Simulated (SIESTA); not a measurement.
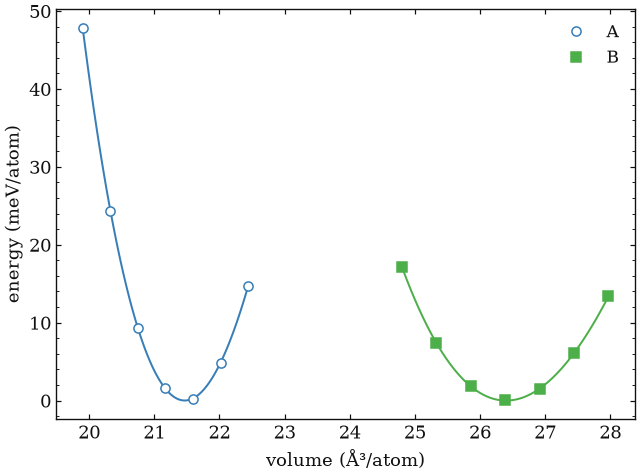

The figure compares two calculations of the energy against volume, each curve from its own zero. The first is for MgTe, space group P6_3/mmc (No. 194).

The cell holds 4 atoms.

Method: DFT in numerical atomic orbitals with pseudopotentials, no spin polarisation; energies at scaled volumes of the given cell, shape and fractions fixed, counted from the fit's minimum, third-order Birch-Murnaghan fit (SIESTA 5.4.2). Level: PBEsol.

k mesh 7×7×4; occupations Fermi–Dirac; smearing width 0.05 eV; potentials PseudoDojo 0.4 standard, converted to PSML, two zetas on semicore shells; program settings basis DZP, mesh cutoff 800 Ry.

In the second, Mg is replaced by Pd on all its sites, which gives TePd in the same structure. The second calculation uses k mesh 7×7×5.

Q: Which of A and B is the second calculation, and what did the change do?

A: A. The equilibrium volume falls from 26.40 to 21.47 Å³/atom (−19 %) and the bulk modulus rises from 50.8 to 116.0 GPa (+128 %).

For both, limits of the calculation: mulliken charges of long orbitals; the atomic fractions, and in a volume scan the shape, are frozen while scaling, which makes layered, chain and framework solids too stiff.

V0 and the bulk modulus come from third-order Birch–Murnaghan fits.

Of two timed runs behind this (PBEsol equation of state; inputs of 4 atoms), the shorter took 4.6 min of wall time and the longer 8.7 min, on one thread of Arm Neoverse V2 or Intel Xeon 6975P-C (Granite Rapids). The hosts were shared with other jobs.
